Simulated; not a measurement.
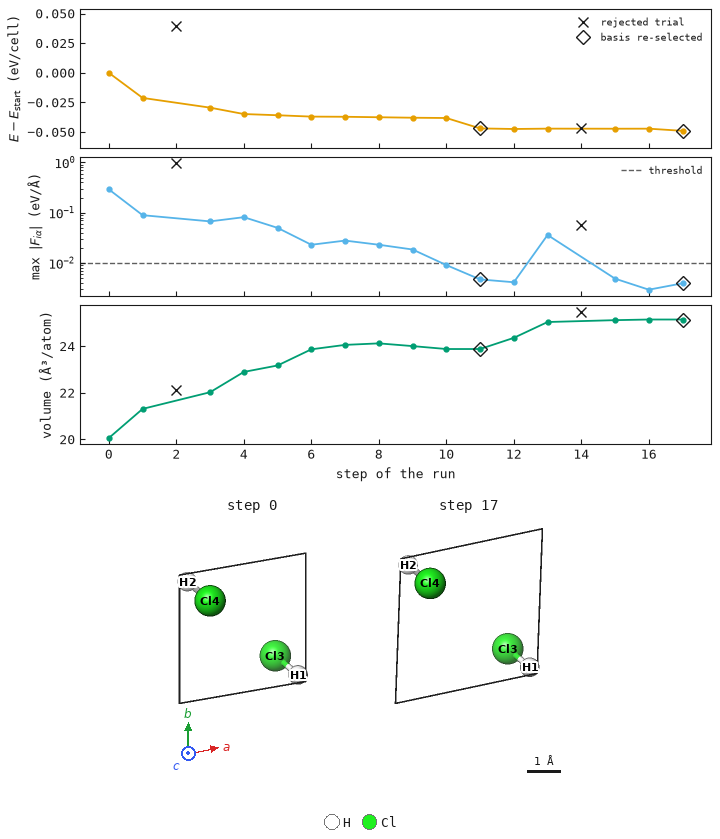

First and last geometry of a relaxation of crystalline HCl (set up in Cmc2_1), with the history of the run. Style: ball-and-stick. Shown: the cell of the calculation, along the c axis.

These are results of DFT PBE, scalar-relativistic, plane waves, PAW, not measurements. Settings: plane-wave cutoff 420 eV; k-point mesh 6 × 6 × 6; occupations gaussian; smearing width 0.02 eV; no spin polarisation; cell and atoms relaxed; force threshold 0.01 eV/Å; at most 80 steps.

Q: Read the history and describe the run.

A: It converged. The largest moves relative to the cell, 0.15 Å, are those of Cl3 and Cl4. Cl4 goes roughly along [−3 3 −1]. Largest moves by element: Cl 0.15 Å, H 0.06 Å. Cell: a = b 3.954 → 4.459 Å (+12.8 %), c 5.208 → 5.218 Å (+0.2 %), γ 80.2° → 75.9°. Volume +25.4 %. Some distances before and after: H1–Cl3 1.298 → 1.319 Å. The space group stays Cmc2_1 (No. 36). The energy falls by 48.9 meV per cell of the calculation in 13 accepted moves (17 points after the start). Largest force component: 0.29 eV/Å at the start, 0.0039 eV/Å at the end. Pressure: 1.26 GPa at the start and 0.00 GPa at the end. The line search rejected the trial steps at points 2, 14 of the run, counted from 0. The SCF was repeated twice at an unchanged geometry on a basis and grid sized afresh for the cell, which shifted the energy by 8.8 meV per cell of the calculation at most. The run took 46 s on 1 thread of Intel(R) Xeon(R) 6975P-C (Granite Rapids), on a shared host, peak memory 0.41 GiB.
